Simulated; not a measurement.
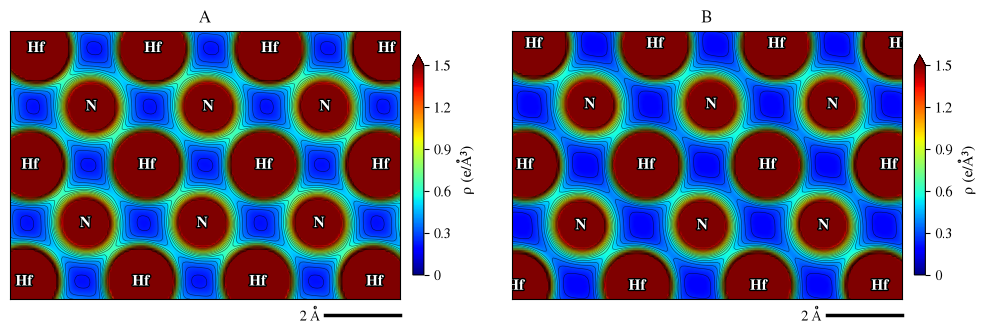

HfN. The valence pseudo-density of two cells that differ in size and shape, on the (101) plane of each (indices in the axes of the calculation cell), at one length scale and on one colour scale: B has 11.5 Å³ an atom and A 10.4.

Space group I4/mmm; computed without spin polarisation.

Method: DFT PBE, scalar-relativistic, plane waves, PAW.

The density is the valence pseudo-density of a PAW calculation; it isn't the true density close to the nuclei.

The larger cell:

```
CELL_PARAMETERS angstrom
0.00000 2.20253 2.37195
2.20253 0.00000 2.37195
2.20253 2.20253 0.00000
ATOMIC_POSITIONS crystal
Hf 0.00000 0.00000 0.00000
N 0.50000 0.50000 0.50000
```

The smaller cell: a = 3.116 Å, b = 3.116 Å, c = 3.035 Å, α = 60.86°, β = 60.86°, γ = 58.29°.

**What changes from the larger cell to the smaller?**

From the larger cell to the smaller, the shortest Hf–N contact goes from 2.20 to 2.15 Å, and the density at its midpoint from 0.59 to 0.68 e/Å³; the pressure goes from 9 to 44 GPa.

Timing: of two timed runs behind this (PBE single point; inputs of 2 atoms), the shorter took 28 s of wall time and the longer 30 s, on one thread of Intel Xeon at 2.5 GHz (Skylake/Cascade Lake). The hosts were shared, and the program was a development build.
